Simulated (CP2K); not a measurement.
System: Na₂Te (space group Fm-3m).

How it was computed, with CP2K 2026.2: DFT in Gaussian orbitals with a plane-wave density, no spin polarisation; energies at scaled volumes of the given cell, shape and fractions fixed, counted from the fit's minimum, third-order Birch-Murnaghan fit. All runs: no spin polarisation.

| setting | value |
| --- | --- |
| k mesh | 6×6×6 |
| occupations | Fermi–Dirac |
| potentials | GTH PBE with UZH TZVP basis |
| density cutoff | 18370 eV |

Settings that differ: PBEsol: smearing width 0.0259 eV; PBE: smearing width 0.05 eV.

What does the calculation give for the pressure against volume, with one curve for each functional? The cases: PBEsol; PBE.

The fitted equilibrium volumes, smallest first, are PBEsol 32.631, PBE 33.397 Å³/atom. The fitted bulk moduli, smallest first, are PBE 18.9, PBEsol 19.6 GPa. For PBEsol, the pressure falls from 1.40 GPa at volume 30.65 Å³/atom to −0.99 GPa at 34.56 Å³/atom, and changes sign near 32.64 Å³/atom. For PBE, the pressure falls from 1.95 GPa at volume 30.65 Å³/atom to −0.60 GPa at 34.56 Å³/atom, and changes sign near 33.40 Å³/atom.

PBEsol:
```json
{"volume (Å³/atom)": "30.65", "pressure (GPa)": "1.40"}
{"volume (Å³/atom)": "31.30", "pressure (GPa)": "0.89"}
{"volume (Å³/atom)": "31.95", "pressure (GPa)": "0.43"}
{"volume (Å³/atom)": "32.60", "pressure (GPa)": "0.02"}
{"volume (Å³/atom)": "33.26", "pressure (GPa)": "-0.36"}
{"volume (Å³/atom)": "33.91", "pressure (GPa)": "-0.69"}
{"volume (Å³/atom)": "34.56", "pressure (GPa)": "-0.99"}
```

PBE:
```json
{"volume (Å³/atom)": "30.65", "pressure (GPa)": "1.95"}
{"volume (Å³/atom)": "31.30", "pressure (GPa)": "1.41"}
{"volume (Å³/atom)": "31.95", "pressure (GPa)": "0.92"}
{"volume (Å³/atom)": "32.60", "pressure (GPa)": "0.48"}
{"volume (Å³/atom)": "33.26", "pressure (GPa)": "0.08"}
{"volume (Å³/atom)": "33.91", "pressure (GPa)": "-0.28"}
{"volume (Å³/atom)": "34.56", "pressure (GPa)": "-0.60"}
```

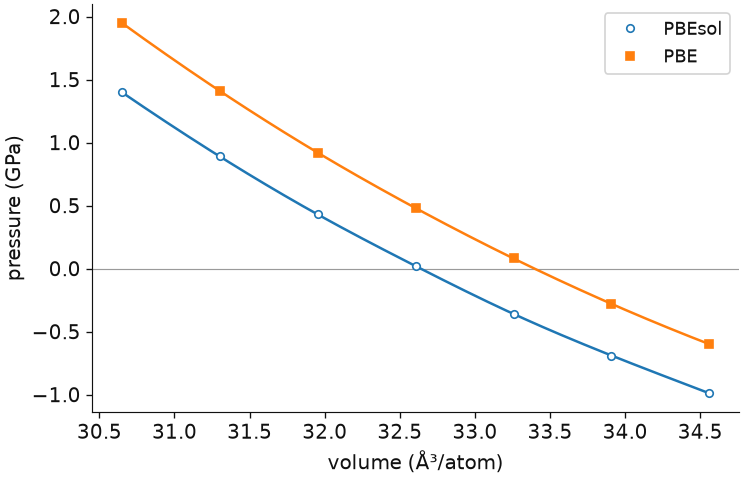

Wall time of the runs with 3 atoms in the input: PBE equation of state, 3.7 min on one thread of Arm Neoverse V2; PBEsol equation of state, 7.4 min on one thread of AMD EPYC 7R43 (Zen 3). Each time covers all that its run computed. The hosts were shared with other jobs.
